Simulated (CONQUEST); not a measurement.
**Run report: P, single-point calculation (part 2 of 2)**

Continued. System: P (P1, 8 atoms in the cell). Method: Kohn-Sham DFT of a periodic cell, PBE, PseudoDojo NC PBE, no spin polarisation (CONQUEST 1.3); 1×1×1 k-mesh. The structure derives from a Materials Project entry. It belongs to a series of runs on one base structure; here: atoms moved at random by about 0.05 A. The settings are looser than a standard set-up, so the numbers are not reference values.

Geometry of the input (Å; fractional positions):
```
3.2955  0.0000  0.0000
0.0000  4.5436  0.0000
0.0000  0.0000  10.9301
P  0.0099  0.5932  0.9027
P  0.5099  0.5932  0.4027
P  0.0003  0.4141  0.0939
P  0.5003  0.4141  0.5939
P  0.4993  0.0935  0.0925
P  0.9993  0.0935  0.5925
P  0.4917  0.9059  0.9090
P  0.9917  0.9059  0.4090
```

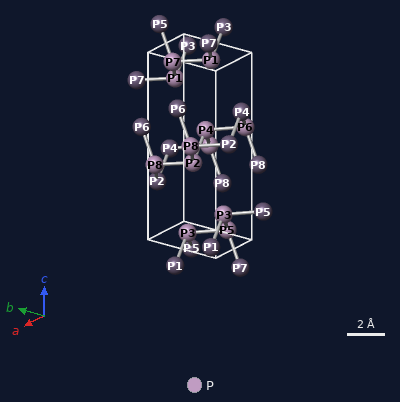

The structure as given in the input (ball-and-stick view of the cell of the calculation, seen at an oblique angle; neighbours outside the cell are drawn fainter; atoms are numbered from 1 in the order of the input).

Output, continued:
```
    earlyDM: starting
    earlyDM: iteration:   1 Energy:       -16.715921 Ha Residual:     0.701039E-02
    earlyDM: dE        -0.000160 Ha linearity:         0.010095
    earlyDM: iteration:   2 Energy:       -16.716081 Ha Residual:     0.694814E-02
    earlyDM: transition to lateDM after   2 iterations
    lateDM:  iteration:   1 Energy:       -16.716081 Ha Residual:     0.177514E-02
    lateDM: R2 is     0.417555E-01
    lateDM: Residual before electron gradient correction:     0.590713E-02
    lateDM: New residual:     0.131892E-02
    lateDM:  iteration:   2 Energy:       -16.720067 Ha Residual:     0.131892E-02
    lateDM: R2 is     0.323620E-01
    lateDM: Residual before electron gradient correction:     0.530672E-02
    lateDM: New residual:     0.654930E-03
    lateDM:  iteration:   3 Energy:       -16.725879 Ha Residual:     0.654930E-03
    lateDM: R2 is     0.219315E-01
    lateDM: Residual before electron gradient correction:     0.526662E-02
    lateDM: New residual:     0.326442E-03
    lateDM:  iteration:   4 Energy:       -16.727699 Ha Residual:     0.326442E-03
    lateDM: R2 is     0.159870E-01
    lateDM: Residual before electron gradient correction:     0.535413E-02
    lateDM: New residual:     0.208793E-03
    lateDM:  iteration:   5 Energy:       -16.728250 Ha Residual:     0.208793E-03
    lateDM: R2 is     0.126151E-01
    lateDM: Residual before electron gradient correction:     0.546019E-02
    lateDM: New residual:     0.119202E-03
    lateDM:  iteration:   6 Energy:       -16.728709 Ha Residual:     0.119202E-03
    lateDM: R2 is     0.954787E-02
    lateDM: Residual before electron gradient correction:     0.553526E-02
    lateDM: New residual:     0.772412E-04
    lateDM:  iteration:   7 Energy:       -16.728969 Ha Residual:     0.772412E-04
    lateDM: R2 is     0.793225E-02
    lateDM: Residual before electron gradient correction:     0.559791E-02
    lateDM: New residual:     0.544739E-04
    lateDM:  iteration:   8 Energy:       -16.729134 Ha Residual:     0.544739E-04
    lateDM: R2 is     0.676484E-02
    lateDM: Residual before electron gradient correction:     0.565545E-02
    lateDM: New residual:     0.359492E-04
    lateDM:  iteration:   9 Energy:       -16.729274 Ha Residual:     0.359492E-04
    lateDM: R2 is     0.534125E-02
    lateDM: Residual before electron gradient correction:     0.568698E-02
    lateDM: New residual:     0.234774E-04
    lateDM:  iteration:  10 Energy:       -16.729378 Ha Residual:     0.234774E-04
    lateDM: R2 is     0.432010E-02
    lateDM: Residual before electron gradient correction:     0.569997E-02
    lateDM: New residual:     0.154026E-04
    lateDM:  iteration:  11 Energy:       -16.729452 Ha Residual:     0.154026E-04
    lateDM: R2 is     0.369036E-02
    lateDM: Residual before electron gradient correction:     0.571188E-02
    lateDM: New residual:     0.118326E-04
    lateDM:  iteration:  12 Energy:       -16.729485 Ha Residual:     0.118326E-04
    lateDM: R2 is     0.315956E-02
    lateDM: Residual before electron gradient correction:     0.574204E-02
    lateDM: New residual:     0.750208E-05
    lateDM:  iteration:  13 Energy:       -16.729527 Ha Residual:     0.750208E-05
    lateDM: R2 is     0.239450E-02
    lateDM: Residual before electron gradient correction:     0.578704E-02
    lateDM: New residual:     0.407419E-05
    lateDM:  iteration:  14 Energy:       -16.729559 Ha Residual:     0.407419E-05
    lateDM: R2 is     0.173969E-02
    lateDM: Residual before electron gradient correction:     0.581752E-02
    lateDM: New residual:     0.249705E-05
    lateDM:  iteration:  15 Energy:       -16.729572 Ha Residual:     0.249705E-05
    lateDM: R2 is     0.137577E-02
    lateDM: Residual before electron gradient correction:     0.582603E-02
    lateDM: New residual:     0.150878E-05
    lateDM:  iteration:  16 Energy:       -16.729579 Ha Residual:     0.150878E-05
    lateDM: R2 is     0.106928E-02
    lateDM: Residual before electron gradient correction:     0.582700E-02
    lateDM: New residual:     0.916736E-06

    lateDM: reached residual of     0.916736E-06 after  16 iterations

          Harris-Foulkes Energy            :       -54.651106630129050 Ha
          (TS=0 as O(N) or entropic contribution is negligible)
          DFT Total Energy                 :       -54.624841842013403 Ha
          Total number of electrons        :        40.000022578031206
    PulayMixSC: Pulay iteration     2 residual:              0.18231E-02

    FindDM: tol:    0.0000010000  number of L iterations:    60

    earlyDM: starting
    earlyDM: iteration:   1 Energy:       -16.970039 Ha Residual:     0.742016E-02
    earlyDM: dE        -0.000048 Ha linearity:         0.010054
    earlyDM: iteration:   2 Energy:       -16.970087 Ha Residual:     0.739362E-02
    earlyDM: transition to lateDM after   2 iterations
    lateDM:  iteration:   1 Energy:       -16.970087 Ha Residual:     0.528634E-03
    lateDM: R2 is     0.227852E-01
    lateDM: Residual before electron gradient correction:     0.693826E-02
    lateDM: New residual:     0.405726E-03
    lateDM:  iteration:   2 Energy:       -16.971163 Ha Residual:     0.405726E-03
    lateDM: R2 is     0.183004E-01
    lateDM: Residual before electron gradient correction:     0.683757E-02
    lateDM: New residual:     0.239697E-03
    lateDM:  iteration:   3 Energy:       -16.972827 Ha Residual:     0.239697E-03
    lateDM: R2 is     0.143980E-01
    lateDM: Residual before electron gradient correction:     0.695554E-02
    lateDM: New residual:     0.131451E-03
    lateDM:  iteration:   4 Energy:       -16.973585 Ha Residual:     0.131451E-03
    lateDM: R2 is     0.101333E-01
    lateDM: Residual before electron gradient correction:     0.711565E-02
    lateDM: New residual:     0.848580E-04
    lateDM:  iteration:   5 Energy:       -16.973868 Ha Residual:     0.848580E-04
    lateDM: R2 is     0.812469E-02
    lateDM: Residual before electron gradient correction:     0.727045E-02
    lateDM: New residual:     0.529467E-04
    lateDM:  iteration:   6 Energy:       -16.974081 Ha Residual:     0.529467E-04
    lateDM: R2 is     0.654237E-02
    lateDM: Residual before electron gradient correction:     0.736590E-02
    lateDM: New residual:     0.379610E-04
    lateDM:  iteration:   7 Energy:       -16.974203 Ha Residual:     0.379610E-04
    lateDM: R2 is     0.575807E-02
    lateDM: Residual before electron gradient correction:     0.743998E-02
    lateDM: New residual:     0.296201E-04
    lateDM:  iteration:   8 Energy:       -16.974285 Ha Residual:     0.296201E-04
    lateDM: R2 is     0.505981E-02
    lateDM: Residual before electron gradient correction:     0.753803E-02
    lateDM: New residual:     0.208329E-04
    lateDM:  iteration:   9 Energy:       -16.974383 Ha Residual:     0.208329E-04
    lateDM: R2 is     0.413297E-02
    lateDM: Residual before electron gradient correction:     0.760834E-02
    lateDM: New residual:     0.142492E-04
    lateDM:  iteration:  10 Energy:       -16.974459 Ha Residual:     0.142492E-04
    lateDM: R2 is     0.346490E-02
    lateDM: Residual before electron gradient correction:     0.764930E-02
    lateDM: New residual:     0.105009E-04
    lateDM:  iteration:  11 Energy:       -16.974502 Ha Residual:     0.105009E-04
    lateDM: R2 is     0.307236E-02
    lateDM: Residual before electron gradient correction:     0.768931E-02
    lateDM: New residual:     0.735167E-05
    lateDM:  iteration:  12 Energy:       -16.974537 Ha Residual:     0.735167E-05
    lateDM: R2 is     0.243018E-02
    lateDM: Residual before electron gradient correction:     0.774163E-02
    lateDM: New residual:     0.455933E-05
    lateDM:  iteration:  13 Energy:       -16.974568 Ha Residual:     0.455933E-05
    lateDM: R2 is     0.187093E-02
    lateDM: Residual before electron gradient correction:     0.779731E-02
    lateDM: New residual:     0.252333E-05
    lateDM:  iteration:  14 Energy:       -16.974588 Ha Residual:     0.252333E-05
    lateDM: R2 is     0.138396E-02
    lateDM: Residual before electron gradient correction:     0.783321E-02
    lateDM: New residual:     0.152311E-05
    lateDM:  iteration:  15 Energy:       -16.974597 Ha Residual:     0.152311E-05
    lateDM: R2 is     0.109839E-02
    lateDM: Residual before electron gradient correction:     0.784284E-02
    lateDM: New residual:     0.105935E-05
    lateDM:  iteration:  16 Energy:       -16.974602 Ha Residual:     0.105935E-05
    lateDM: R2 is     0.925326E-03
    lateDM: Residual before electron gradient correction:     0.785148E-02
    lateDM: New residual:     0.692138E-06

    lateDM: reached residual of     0.692138E-06 after  16 iterations

          Harris-Foulkes Energy            :       -54.630291631542299 Ha
          (TS=0 as O(N) or entropic contribution is negligible)
          DFT Total Energy                 :       -54.629907821638064 Ha
          Total number of electrons        :        40.000038955515606
    PulayMixSC: Pulay iteration     3 residual:              0.23375E-03

    FindDM: tol:    0.0000010000  number of L iterations:    60

    earlyDM: starting
    earlyDM: iteration:   1 Energy:       -16.918067 Ha Residual:     0.759553E-02
    earlyDM: dE        -0.000001 Ha linearity:         0.010041
    earlyDM: iteration:   2 Energy:       -16.918069 Ha Residual:     0.759727E-02
    earlyDM: transition to lateDM after   2 iterations
    lateDM:  iteration:   1 Energy:       -16.918069 Ha Residual:     0.128726E-04
    lateDM: R2 is     0.355790E-02
    lateDM: Residual before electron gradient correction:     0.764155E-02
    lateDM: New residual:     0.100892E-04
    lateDM:  iteration:   2 Energy:       -16.918095 Ha Residual:     0.100892E-04
    lateDM: R2 is     0.303041E-02
    lateDM: Residual before electron gradient correction:     0.766018E-02
    lateDM: New residual:     0.701694E-05
    lateDM:  iteration:   3 Energy:       -16.918126 Ha Residual:     0.701694E-05
    lateDM: R2 is     0.234663E-02
    lateDM: Residual before electron gradient correction:     0.761544E-02
    lateDM: New residual:     0.280444E-05
    lateDM:  iteration:   4 Energy:       -16.918156 Ha Residual:     0.280444E-05
    lateDM: R2 is     0.141098E-02
    lateDM: Residual before electron gradient correction:     0.759804E-02
    lateDM: New residual:     0.178947E-05
    lateDM:  iteration:   5 Energy:       -16.918162 Ha Residual:     0.178947E-05
    lateDM: R2 is     0.119243E-02
    lateDM: Residual before electron gradient correction:     0.759151E-02
    lateDM: New residual:     0.121178E-05
    lateDM:  iteration:   6 Energy:       -16.918166 Ha Residual:     0.121178E-05
    lateDM: R2 is     0.101895E-02
    lateDM: Residual before electron gradient correction:     0.758712E-02
    lateDM: New residual:     0.864150E-06

    lateDM: reached residual of     0.864150E-06 after   6 iterations

          Harris-Foulkes Energy            :       -54.630040520260557 Ha
          (TS=0 as O(N) or entropic contribution is negligible)
          DFT Total Energy                 :       -54.630026918284429 Ha
          Total number of electrons        :        40.000040338225176
    PulayMixSC: Pulay iteration     4 residual:              0.55366E-04

    FindDM: tol:    0.0000010000  number of L iterations:    60

    earlyDM: starting
    earlyDM: iteration:   1 Energy:       -16.913908 Ha Residual:     0.757770E-02
    earlyDM: dE        -0.000000 Ha linearity:         0.009759
    earlyDM: iteration:   2 Energy:       -16.913908 Ha Residual:     0.757717E-02
    earlyDM: transition to lateDM after   2 iterations
    lateDM:  iteration:   1 Energy:       -16.913908 Ha Residual:     0.887301E-06
    lateDM: R2 is     0.923774E-03
    lateDM: Residual before electron gradient correction:     0.757234E-02
    lateDM: New residual:     0.696647E-06

    lateDM: reached residual of     0.696647E-06 after   1 iterations

          Harris-Foulkes Energy            :       -54.630028838701790 Ha
          (TS=0 as O(N) or entropic contribution is negligible)
          DFT Total Energy                 :       -54.630027748305288 Ha
          Total number of electrons        :        40.000041170637665
    PulayMixSC: Pulay iteration     5 residual:              0.11424E-04

    FindDM: tol:    0.0000010000  number of L iterations:    60

    earlyDM: starting
    earlyDM: iteration:   1 Energy:       -16.912368 Ha Residual:     0.756897E-02
    earlyDM: dE        -0.000000 Ha linearity:         0.009805
    earlyDM: iteration:   2 Energy:       -16.912368 Ha Residual:     0.756904E-02
    earlyDM: transition to lateDM after   2 iterations
    lateDM:  iteration:   1 Energy:       -16.912368 Ha Residual:     0.674968E-06
    lateDM: R2 is     0.808814E-03
    lateDM: Residual before electron gradient correction:     0.756977E-02
    lateDM: New residual:     0.585103E-06

    lateDM: reached residual of     0.585103E-06 after   1 iterations

          Harris-Foulkes Energy            :       -54.630028349600323 Ha
          (TS=0 as O(N) or entropic contribution is negligible)
          DFT Total Energy                 :       -54.630028266355410 Ha
          Total number of electrons        :        40.000041228598320
    PulayMixSC: Pulay iteration     6 residual:              0.31092E-05
    PulayMixSC: Reached SCF tolerance of  0.31092E-05 after      6 iterations
      | Number of electrons      =        40.000041
      |* band energy as 2Tr[K.H] =       -16.912368160907896 Ha
      |  screened ion-ion energy =       -39.963699975370119 Ha
      |  Ha correction           =         0.851490220983436 Ha
      |  XC correction           =         1.394783724686542 Ha
      |* Harris-Foulkes energy   =       -54.630028349600323 Ha
      |* DFT total energy        =       -54.630028266355410 Ha
      |  estimated accuracy      =        -0.000000083244913 Ha

    force: Forces on atoms (Ha/a0)
    force:  Atom   X              Y              Z
    force:     1  -0.0249752210  -0.0703458026  -0.0742437696
    force:     2  -0.0249752210  -0.0703458026  -0.0742437696
    force:     3   0.0003936179   0.0559306305   0.0725676921
    force:     4   0.0003936179   0.0559306305   0.0725676921
    force:     5   0.0000115590  -0.0534106770   0.0951287284
    force:     6   0.0000115590  -0.0534106770   0.0951287284
    force:     7   0.0245724142   0.0677713261  -0.0934584759
    force:     8   0.0245724142   0.0677713261  -0.0934584759

    force: Maximum force :        0.09512873(Ha/a0) on atom         6 in z direction
    force: Force Residual:        0.10643344 Ha/a0
    force: Total stress:        -56.04227280    -3.26405106    -0.02706345 GPa
                            -3.25947456   -60.32314439    -1.49395137
                            -0.02265418    -1.45669463   -43.60065960
    force: Average pressure:     53.32202560 GPa

    force: Finished force
    get_E_and_F: Change in energy during last step of electronic optimisation:  0.48910E-06

    BIBLIOGRAPHY: Please consider citing the following references in the conquest.bib file

    CONQUEST:         Bowler2002pt, Miyazaki2004, Nakata2020
    Basis:            Bowler2019
    DM:               Bowler:1999if, Bowler2001, Bowler2010
    Pseudopotentials: Hamann2013, Bowler2019
    XC functional:    Perdew1996

    Warnings written to file Conquest_warnings; please check
```

Summary:

```tsv
quantity	value
outcome	converged
space group (tolerance 0.01 Å)	P1 (1)
electrons treated	40
free energy	−1486.5588 eV
pressure	53.32 GPa
largest force (length of the vector)	6.069 eV/Å
hardware	1 thread of Intel Xeon (Sapphire Rapids), 16 GiB of memory available, shared host
```

Settings chosen away from the usual ones: atoms moved at random by about 0.05 A. The settings depart from the standard set-up of this series, which can bear on the numbers. Further notes kept with the run: set_dimensions: S range greater than L ! 14.012024526450 10.000000000000. Points of doubt noted for this run: small atomic basis.
